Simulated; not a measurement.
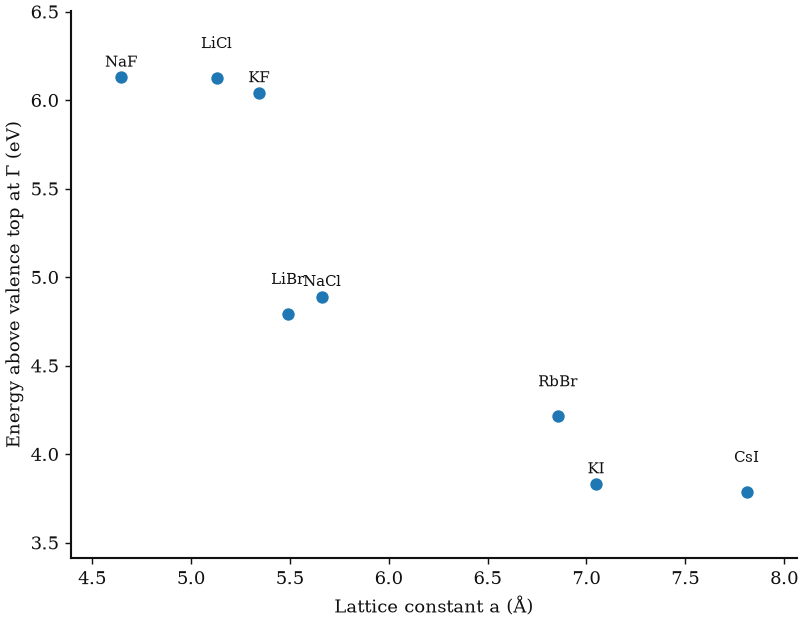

Lowest conduction level at Γ, counted from the valence-band top at Γ, for eight rocksalt crystals against the lattice constant, each in its database cell. All by LAPW with PBEsol, without spin-orbit coupling, no moments; potentials: all-electron LAPW.

Does the value at Γ follow the lattice constant?

Loosely: it tends to fall by about 0.8 eV per Å (correlation −0.92). More than one element changes from compound to compound, so size isn't the only cause. The lowest value is 3.79 eV (CsI) and the highest 6.13 eV (NaF).

```csv
compound,a (Å),k mesh,Γ (eV)
NaF,4.647,10×10×10,6.13
LiCl,5.130,9×9×9,6.12
KF,5.344,9×9×9,6.04
LiBr,5.489,8×8×8,4.79
NaCl,5.663,8×8×8,4.89
RbBr,6.855,6×6×6,4.21
KI,7.049,8×8×8,3.83
CsI,7.810,6×6×6,3.79
```

LDA, GGA and most meta-GGA functionals understate gaps. Spin-orbit coupling is left out, which matters for Cs, I and Br. The usual form of CsI is CsCl-type.

Timing: 8 timed runs behind this (inputs of 2 atoms) took 4 to 9.8 s of wall time each (median 5.1 s), on one thread of Arm Neoverse V1 or Arm Neoverse V2 (where recorded). Some hosts were shared, so the times are rough. The program was a development build.
